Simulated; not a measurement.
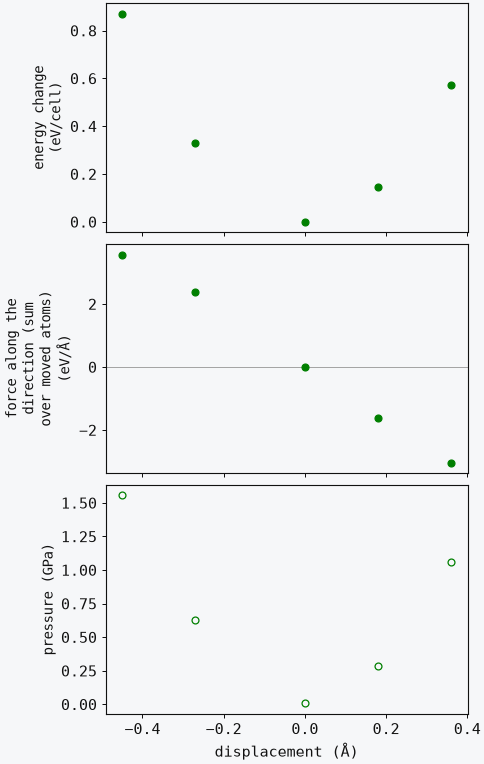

How it was computed, with an electronic-structure code: one atom of a crystal moved along a line, all else fixed, by plane-wave density functional theory with PAW datasets, free energies less that of the undisturbed cell, pressure positive in compression; scalar-relativistic. Level: r2SCAN, no spin polarisation.

- wave cutoff: 500 eV
- k mesh: 10×10×4
- occupations: Gaussian
- smearing width: 0.03 eV
- k shift: (0, 0, 0) (mesh steps)
- start: relaxed
- moved atom: 5
- direction: (0, 0, 1) (Cartesian unit vector)

The given structure:
```yaml
crystal:
  lattice:
    - [2.69239, -2.69239, 0.00000]
    - [2.69239, 2.69239, 0.00000]
    - [0.00000, 0.00000, 9.88135]
  atoms:
    - { symbol: Sn, position: [0.75009, 0.24991, 0.86610] }
    - { symbol: Sn, position: [0.24991, 0.75009, 0.13390] }
    - { symbol: Sn, position: [0.74991, 0.25009, 0.36610] }
    - { symbol: Sn, position: [0.25009, 0.74991, 0.63390] }
    - { symbol: O, position: [0.24990, 0.25010, 0.25000] }
    - { symbol: O, position: [0.75010, 0.74990, 0.75000] }
    - { symbol: O, position: [0.25010, 0.24990, 0.75000] }
    - { symbol: O, position: [0.74990, 0.75010, 0.25000] }
```

Energy change, force along the direction (sum over moved atoms) and pressure against displacement for SnO, space group P4/nmm (No. 129).

The energy rises on both sides of the starting structure, which is therefore the lowest of these points. The energy change is 0.8706 eV/cell at displacement −0.45 Å and 0.5725 eV/cell at 0.36 Å; the lowest computed point is at displacement 0.00 Å (0.0000 eV/cell). The force along the direction (sum over moved atoms) falls from 3.57 eV/Å at displacement −0.45 Å to −3.04 eV/Å at 0.36 Å, and changes sign near 0.00 Å. The pressure goes from 1.556 GPa at displacement −0.45 Å to 1.063 GPa at 0.36 Å, not monotonically, with a low of 0.006 GPa at 0.00 Å.

Limits of the calculation: gap closes along the scan on a mesh chosen for the insulator; narrow smearing for a metal.

Cost: 5 of the runs behind this (r2SCAN single point; inputs of 8 atoms) took 51 s to 2.1 min of wall time each (median 1.8 min), on 2 threads of virtual AMD Turin (Zen 5). Launch command: `dft run input.yaml --threads 2 --pin off --max-ram 5120MiB --backend cpu --events-out ev --progress --plain --runs-dir out`. The hosts were shared with other jobs. The program was a development build.
